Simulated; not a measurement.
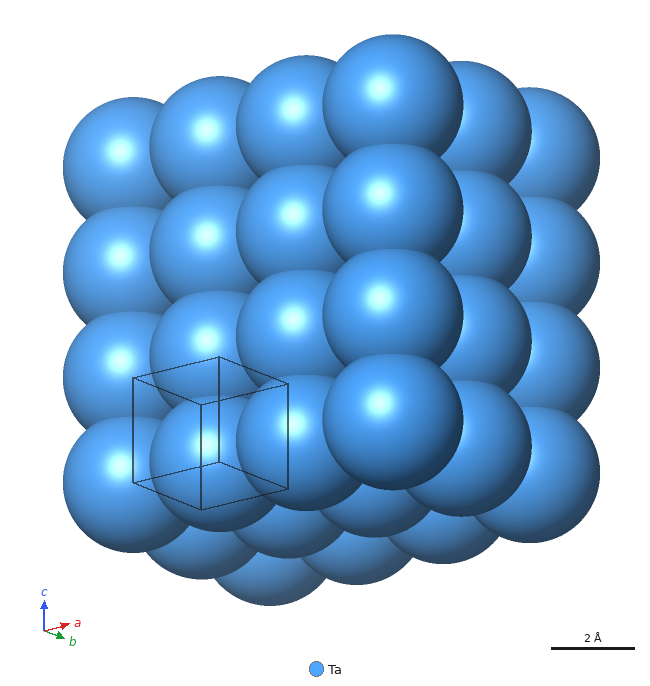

Space-filling representation of a periodic structure, projected from a general direction. The solid frame is a single conventional unit cell within a 3×2×3 block.

Ta, space group Pm-3m (No. 221), a = 2.66 Å, b = 2.66 Å, c = 2.66 Å, α = 90.00°, β = 90.00°, γ = 90.00°.

Method used: unnamed code, DFT LDA, scalar-relativistic, plane waves, PAW. It ran with plane waves to 420 eV, k-points about 0.11 Å⁻¹ apart, Gaussian smearing of 0.15 eV, no spin polarisation.

### Is the electronic structure metallic or gapped?

A metal: bands cross the Fermi level.

### Give the pressure and its sign.

The computed pressure is 5.1 GPa (compressed: it would expand).

The initial geometry was a structure as deposited in the Crystallography Open Database. The cell was then strained or its atoms displaced on purpose. A calculation with the program used it as input.

At this level of theory the cell isn't at rest (compressed, at 5 GPa), so its distances can differ from those at equilibrium, the more so the softer the solid.

The LDA single point behind this took 4 s of wall time on one thread (processor not recorded). The program was a development build.
